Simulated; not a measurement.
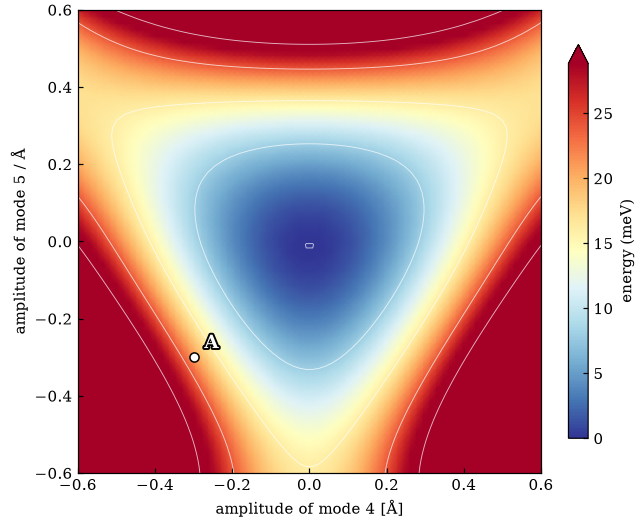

Cs (P6_3/mmc, No. 194; 2 atoms in the cell). The energy is mapped over two normal modes frozen in (zone-centre modes of the 2-atom cell of this scan). The first coordinate is: amplitude of mode 4 (15 cm⁻¹), largest displacement; the second: amplitude of mode 5 (15 cm⁻¹), largest displacement. Nothing is relaxed (the cell and all other modes fixed). The grid has 5 × 5 points; 15 points were computed and 10 follow by symmetry. Points are written as (first, second). All energies are given in meV per cell relative to the lowest grid point. Theory: DFT LDA, scalar-relativistic, plane waves, PAW. Settings: cutoff 420 eV, k-mesh 12×12×6 in the order of the run's cell vectors, gaussian smearing 0.15 eV, no spin polarisation.

Drawn: a smooth colour map with a few white contour lines, one colour for all values above the top of the scale, the point A. Between grid points the surface is interpolated.

Q: Is A at rest? If not, where is it pushed?

A: A, at (−0.3 Å, −0.3 Å), is not a stationary point. The computed force is 92 meV for each Å towards larger values of the first coordinate and 51 meV for each Å towards larger values of the second coordinate.

Time and hardware: the run behind this (2 atoms in its input) took 16 min of wall time on one thread of Arm Neoverse N1. Launch command: `dft run input.yaml --threads 1 --pin off --max-ram 2048MiB --backend cpu --events-out ev --progress --plain --runs-dir out`. The host was shared with other jobs. The program was a development build.
